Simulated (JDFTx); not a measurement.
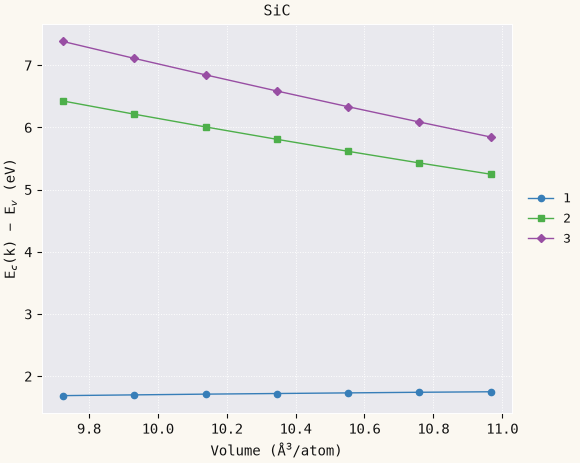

Lowest conduction level at each named k point, counted from the valence-band top at Γ. The curves are numbered.

System: zincblende SiC, space group F-43m, 2 atoms in the primitive cell. The cell is scaled uniformly. Level of theory: r2SCAN, SG15-PBE-1.2 with smoothed tails, no spin polarisation, no spin-orbit coupling, 10×10×10 k mesh, 1361 eV cutoff; code JDFTx.

Which curve belongs to which k point: L, X and Γ?

1 is X; 2 is L; 3 is Γ. X rises by 0.06 eV, L falls by 1.18 eV and Γ falls by 1.53 eV.

Which of these conduction levels is lowest, and does that change?

The lowest is the one at X, over the whole range, so among these points the gap stays indirect.

The potentials were made for another functional. LDA, GGA and most meta-GGA functionals understate gaps.

Wall-clock times with 2 atoms in the input: r2SCAN single point, 1.8 min on one thread of AMD EPYC 7R43 (Zen 3); r2SCAN equation of state (6 runs), 2.5 to 2.6 min each on one thread of Arm Neoverse V2. This isn't a like-for-like benchmark. The hosts were shared with other jobs.
